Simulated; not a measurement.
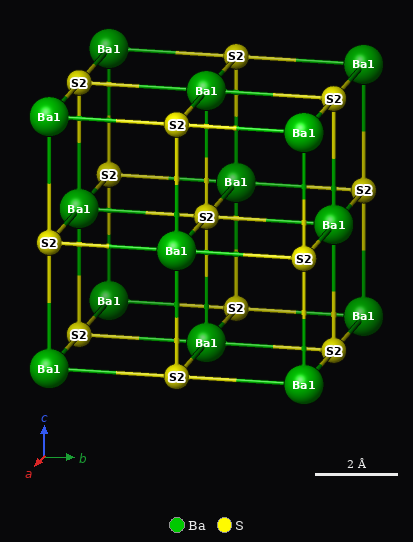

Fig. 1: The input geometry (ball-and-stick view of the cell 4 times as large as that of the calculation, set on its symmetry axes, seen slightly off an axis; atoms are numbered from 1 in the order of the input).

BaS: single-point calculation

The run: single-point calculation of BaS (2 atoms in the cell). Method and program: DFT, PBE, plane waves, PAW, no spin polarisation.

The structure derives from an entry of the Crystallography Open Database. Figures and captions count atoms from 1; the log counts them from 0 in places.

**Log**
```
Ba: output.efg is read without spin–orbit coupling, which moves field gradients at and beside such atoms by some per cent and up to a factor of two; PAW files take it under magnetization.noncollinear and magnetization.spin_orbit
Engine: dft, aarch64-unknown-linux-gnu
Pseudopotentials: kind: paw
Pseudopotential: Ba, paw, valence charge 10, recommended cutoff 420 eV (normal), Ba.paw
Pseudopotential: S, paw, valence charge 6, recommended cutoff 420 eV (normal), S.paw
Functional definition: PBE
  parameter kappa = 0.804
  parameter beta = 0.06672455060314922
  exchange = pbe_x(kappa = kappa, mu = beta*pi^2/3)
  correlation = pbe_c(beta = beta)
Crystal: 2 atoms, lattice volume = 67.107 Å³
Basis set: ecut = 420 eV, 1363 PW (Γ), exchange–correlation on 64×64×64 points (8 copies of the dense FFT grid, shifted against one another)
Bands: 12, of which v1, the nominal top of the filled ones, is band 8 counted from 1 (7 counted from 0)
Symmetry: 1 space group operations
k-points: 172 of 343 (time reversal used)
Non-local potential: Ba, projectors of the file, l = 0: 3, l = 1: 2, l = 2: 2, l = 3: 2
Non-local potential: S, projectors of the file, l = 0: 2, l = 1: 2, l = 2: 2
PAW form: soft (Blöchl's): semilocal exchange-correlation on the pseudo side does not see the compensation charge
PAW one-centre angular grid: Ba, 194 points (default); XC on 64 Gauss nodes
PAW one-centre angular grid: S, 110 points (default); XC on 64 Gauss nodes
Initial density: superposition of atomic densities (chi_scale 0, normalization cell)
Initial wavefunctions: pseudopotential atomic-orbital guess
Functional: x = pbe(κ = 0.804, μ = 0.2195149727645171), c = pbe(β = 0.06672455060314922)
SCF iter   1: F=—  HF=-6856.230421 eV  |F-HF|=—  |Δ(HF+E_count)|=         —  Δρ=3.40e-2  dr2=1.97e0  ethr=1.00e-1  ⟨swp⟩=7.9  Hψ=7687  notcnv=0
preconditioner: auto → none  [insulator: Δε(μ)=3.213 eV  Ē_g=12.342 eV  σ=0.010 eV  W_gap=1.00  n_scr=14 (ndim 8)  ℏωp=17.0 eV  f_vac=0.000  D(μ)=0.00/eV (n_scr^D=0)  ε∞_Penn≈2.9]
SCF iter   2: F=—  HF=-6855.914492 eV  |F-HF|=—  |Δ(HF+E_count)|=   3.16e-1  Δρ=1.99e-2  dr2=3.38e-1  ethr=1.23e-2  ⟨swp⟩=5.6  Hψ=6457  notcnv=0  defer=40
SCF iter   3: F=—  HF=-6855.846301 eV  |F-HF|=—  |Δ(HF+E_count)|=   6.82e-2  Δρ=7.33e-3  dr2=3.73e-2  ethr=2.12e-3  ⟨swp⟩=4.6  Hψ=5831  notcnv=0  defer=50
SCF iter   4: F=—  HF=-6855.865089 eV  |F-HF|=—  |Δ(HF+E_count)|=   1.88e-2  Δρ=2.31e-3  dr2=5.46e-3  ethr=2.33e-4  ⟨swp⟩=5.4  Hψ=6412  notcnv=0  defer=100
SCF iter   5: F=—  HF=-6855.863626 eV  |F-HF|=—  |Δ(HF+E_count)|=   1.46e-3  Δρ=1.37e-3  dr2=1.79e-3  ethr=3.41e-5  ⟨swp⟩=4.6  Hψ=5163  notcnv=0  defer=182
SCF iter   6: F=—  HF=-6855.863282 eV  |F-HF|=—  |Δ(HF+E_count)|=   3.44e-4  Δρ=4.66e-4  dr2=2.64e-4  ethr=1.12e-5  ⟨swp⟩=5.9  Hψ=7212  notcnv=0  defer=105
iter 7 solved again at ethr=7.51e-8 eV; its pass at ethr=1.65e-6 eV (dr2=1.20e-5 eV) is discarded
SCF iter   7: F=—  HF=-6855.863214 eV  |F-HF|=—  |Δ(HF+E_count)|=   6.77e-5  Δρ=9.33e-5  dr2=9.77e-6  ethr=7.51e-8  ⟨swp⟩=4.5  Hψ=10029  notcnv=0  defer=46
eigensolver tolerance schedule: the retry pair's looser diagonalisation over-reported the residual by 0.23 of it (diagonalisation noise at 0.24 of the residual, at the tolerance the schedule requests for it); recorded, not acted on — ethr = c·dr2/N_el stays at c = 1.0e-1
SCF iter   8: F=—  HF=-6855.863202 eV  |F-HF|=—  |Δ(HF+E_count)|=   1.27e-5  Δρ=1.55e-5  dr2=2.74e-7  ethr=6.11e-8  ⟨swp⟩=3.9  Hψ=4278  notcnv=0  defer=41
SCF iter   9: F=-6855.863202 eV  HF=-6855.863202 eV  |F-HF|=1.55e-8  |Δ(HF+E_count)|=   1.22e-7  Δρ=3.96e-6  dr2=1.71e-8  ethr=1.71e-9  ⟨swp⟩=5.2  Hψ=5848  notcnv=0  defer=21
SCF 1 converged in 9 iterations: F = -6855.863202 eV  dr2 = 1.71e-8
  Residual-converged pass: ⟨swp⟩=7.1  Hψ=9354  notcnv=0  max |occ|·‖R‖ = 1.0e-8 eV (tolerance 1.0e-8 eV)  dr2=1.83e-8  dr2_onsite=1.31e-9  max |Δocc| = 0.0e0
  greatest PAW one-centre occupation: 0.955 electrons in one spin orbital (limit 2), on the Ba atom at site 0 (counted from 0), in its partial waves of l = 0
```

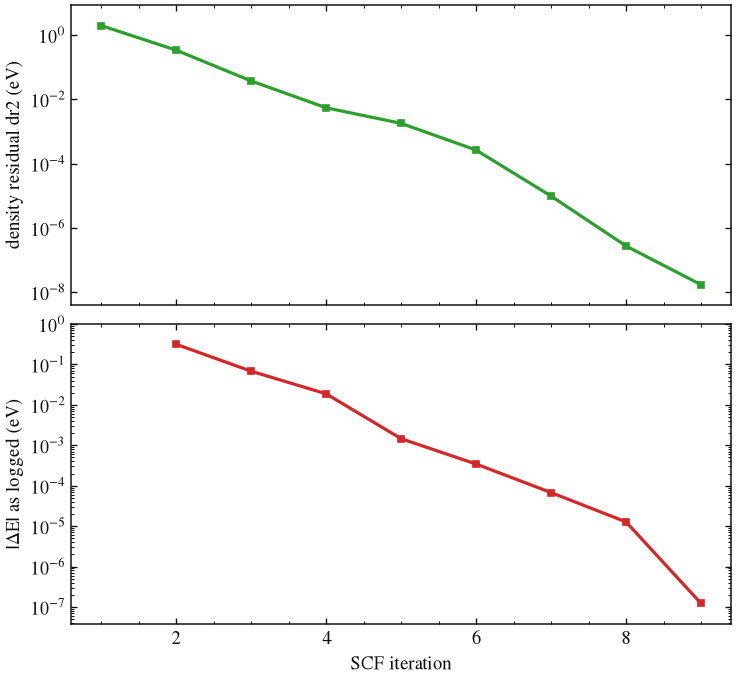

Fig. 2: Convergence of the self-consistent field: density residual dr2 and size of the energy change against the SCF iteration. The residual falls at every step.

```
SCF converged after 9 iterations
Free energy (F): -6855.863202 eV
Harris-Foulkes:  -6855.863202 eV  (|F-HF|=1.55e-8)
Internal energy: -6855.863202 eV  (E = F + TS)
E sigma→0 (E₀):  -6855.863202 eV
Fermi energy:    6.665247 eV
--- Per-component energies (eV) ---
  E_band       = -55.871197
  E_kinetic    = 275.691924
  E_local      = -413.165112  (includes V_loc(G=0)·N_el)
  E_nonlocal   = 85.082799
  E_hartree    = 130.857245
  E_xc         = -266.365466
  E_vxc        = -224.528523  (∫ρ·V_xc dr)
  E_paw        = -5826.063226  (= ΣΔE_a)
  E_vpaw       = -40.667278  (= ΣTr[D̂ρ^β])
  E_aug_tail   = -0.000000  (compensation charges beyond the density's cutoff)
  E_ewald      = -841.901366
  E_smearing   = -0.000000  (= −TS)
  E_closure    = -0.000000  (closes the sum)
  Σ components = -6855.863202   (vs F -6855.863202, Δ=0.00e0)
--- Forces (eV/Å), atoms counted from 1 ---
  atom   1  Ba    -0.00000352     0.00000111     0.00000170
  atom   2  S      0.00000745    -0.00000253    -0.00000358
  max |Σ_I F_I| component: 3.93e-6 eV/Å
--- Stress (GPa, compression-positive) ---
       -0.424016      -0.000000       0.000000
       -0.000000      -0.424011      -0.000001
        0.000000      -0.000001      -0.424016
  P = ⅓ Tr σ = -0.4240 GPa (-4.240 kbar)
--- PAW observables at the nuclei: V_zz in 10²¹ V/m², potentials from the cell's mean, atoms counted from 1 ---
  atom   1  Ba V_zz =    +0.000006   η = 0.3502   by run symmetry: not_imposed
            electrostatic potential = -9621.360147 V   contact ρ = 2065462.930322 e/Å³
  atom   2  S  V_zz =    +0.000007   η = 0.8936   by run symmetry: not_imposed
            electrostatic potential = -1634.783275 V   contact ρ = 19765.674367 e/Å³
--- Band table (eV; the first three rows and the last of 172) ---
  k-point 0: bands = ["-20.5246", "-5.5877", "-5.5877", "-5.5877", "-4.7333", "5.5168", "5.5168", "5.5168", "9.0576", "9.4714", "9.4714", "9.4714"]
  k-point 1: bands = ["-20.5174", "-5.9055", "-5.5945", "-5.5945", "-4.3996", "5.0456", "5.2876", "5.2876", "9.4353", "9.7482", "9.7482", "9.8009"]
  k-point 2: bands = ["-20.5010", "-6.3340", "-5.6094", "-5.6094", "-3.9334", "4.2730", "4.8681", "4.8681", "9.7325", "10.5149", "10.5149", "11.1274"]
  k-point 171: bands = ["-20.4833", "-6.5278", "-5.6998", "-5.6382", "-3.7439", "3.9269", "4.6156", "4.7165", "10.5001", "10.7465", "11.6048", "12.2850"]
```

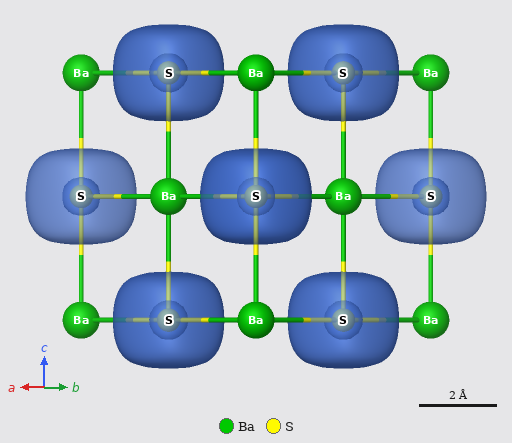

Fig. 3: Isosurface of the ELF at 0.65 (blue), seen along [110]. Core shells and regions of very low density are left out. Sticks mark near contacts. The outline is the cell set on symmetry axes. Along the contacts the grid gives the following. Ba–S (3.23 Å): the ELF peaks at about 0.85 in the valence shell of S, 0.8 Å from its nucleus, and drops to about 0.10 between the two atoms (a largely ionic contact). The fields are those of the smooth PAW valence density.

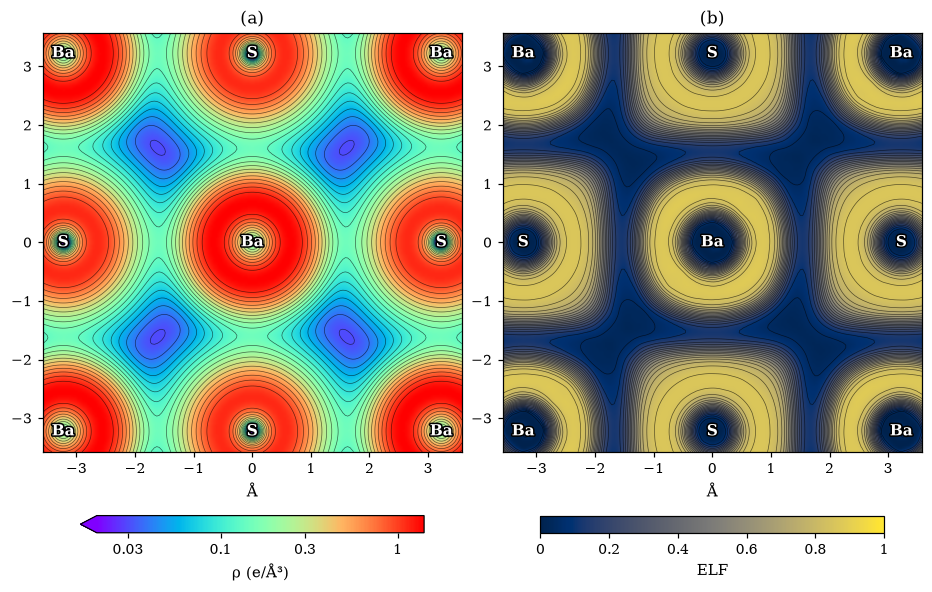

Fig. 4: (a) valence electron density; (b) electron localisation function on the (001) plane of the conventional cell. Atoms in the plane: Ba and S. Ba–S (3.23 Å): ρ at the midpoint is about 0.15 e/Å³; the ELF peaks at about 0.85 in the valence shell of S, 0.8 Å from its nucleus, and drops to about 0.10 between the two atoms, as expected for two separate closed shells. Away from the nuclei the density in this plane falls to 0.03 e/Å³ at its lowest. The strong features right at Ba lie inside the PAW spheres (semicore, d or f shells) and say nothing about bonding.

The run was set up as follows.

**The input**
```yaml
crystal:
  lattice:
    - [0.0, 3.2253733438, 3.2253733438]
    - [3.2253733438, 0.0, 3.2253733438]
    - [3.2253733438, 3.2253733438, 0.0]
  atoms:
    - { symbol: Ba, position: [0.0, 0.0, 0.0] }
    - { symbol: S, position: [0.5, 0.5, 0.5] }
  symmetry: { detect: false }
kpoints:
  mp_grid: { grid: [7, 7, 7] }
scf:
  occupations: { method: fermi_dirac, width: 0.01 }
  initial_density: { chi_scale: 0.0 }
  eigensolver: { kind: davidson }
hamiltonian:
  xc: pbe
  pseudopotentials: { kind: paw }
output:
  forces: true
  stress: true
  eigenvalues: true
  efg: { contact_densities: true }
  write_density: true
  write_potential: true
  elf: true
  volumetric_format: npy
basis:
  precision: f64
```

Command:
```bash
dft run input.yaml --threads 1 --pin off --max-ram 2048MiB --backend cpu --events-out ev --progress --plain --runs-dir out
```

**Summary**

```json
{"quantity": "outcome", "value": "converged"}
{"quantity": "space group (tolerance 0.01 Å)", "value": "Fm-3m (225)"}
{"quantity": "electrons treated", "value": "16"}
{"quantity": "free energy", "value": "−6855.8632 eV"}
{"quantity": "Fermi energy", "value": "6.665 eV"}
{"quantity": "gap on the k-point mesh", "value": "2.30 eV"}
{"quantity": "pressure", "value": "−0.42 GPa"}
{"quantity": "largest force (length of the vector)", "value": "under 0.001 eV/Å"}
{"quantity": "hardware", "value": "1 thread of Arm Neoverse V1, 24 GiB of memory available, shared host"}
{"quantity": "wall time", "value": "32 s"}
{"quantity": "peak memory", "value": "0.4 GiB"}
```

**Remarks**

Settings noted for this run: scf.initial_density.chi_scale = 0.0, scf.eigensolver.kind = "davidson", basis.precision = "f64", crystal.symmetry = {"detect": false}. The program warns: the field gradients leave out spin–orbit coupling.
